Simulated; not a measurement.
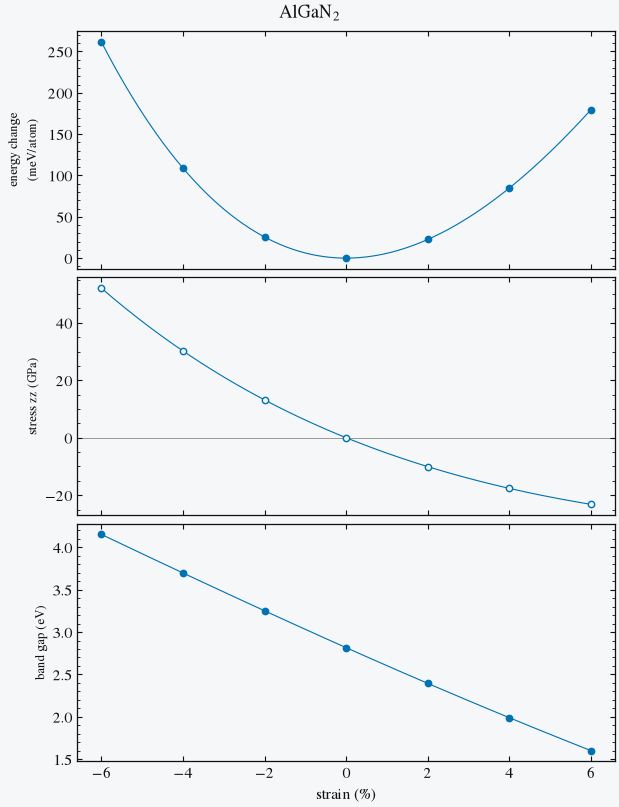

The plot gives the computed energy change, stress zz and band gap against strain for AlGaN₂, space group P3m1 (No. 156).

Cell as given: a = 3.147 Å, b = 3.147 Å, c = 5.096 Å, α = 90.00°, β = 90.00°, γ = 120.00°; 4 atoms.

Method: energy, stress and cell of a relaxed crystal along a series of strains, atoms and what the cell freedom names relaxed within the symmetry; stress is positive in compression; plane waves with PAW datasets, Γ-centred k mesh; energies extrapolated to zero smearing. Level: PBEsol, no spin polarisation.

- wave cutoff: 420 eV
- k mesh: 12×12×6
- occupations: Gaussian
- smearing width: 0.02 eV
- strain kind: isotropic
- cell freedom: cell held, all vectors scaled

Tabulate the plotted points.

```json
{"strain (%)": "-6", "energy change (meV/atom)": "262", "stress zz (GPa)": "52.06", "band gap (eV)": "4.152"}
{"strain (%)": "-4", "energy change (meV/atom)": "109", "stress zz (GPa)": "30.21", "band gap (eV)": "3.697"}
{"strain (%)": "-2", "energy change (meV/atom)": "26", "stress zz (GPa)": "13.17", "band gap (eV)": "3.251"}
{"strain (%)": "0", "energy change (meV/atom)": "0", "stress zz (GPa)": "0.01", "band gap (eV)": "2.816"}
{"strain (%)": "2", "energy change (meV/atom)": "23", "stress zz (GPa)": "-10.05", "band gap (eV)": "2.395"}
{"strain (%)": "4", "energy change (meV/atom)": "85", "stress zz (GPa)": "-17.62", "band gap (eV)": "1.990"}
{"strain (%)": "6", "energy change (meV/atom)": "179", "stress zz (GPa)": "-23.18", "band gap (eV)": "1.602"}
```

Wall times with 4 atoms in the input: PBEsol single point, 6.4 s; PBEsol relaxation (6 runs), 20 to 28 s each. They ran on one thread of Arm Neoverse V2. Launch command: `dft run input.yaml --threads 1 --pin off --max-ram 2560MiB --backend cpu --events-out ev --progress --plain --runs-dir out`. Each time covers all that its run computed. The hosts were shared, and the program was a development build.
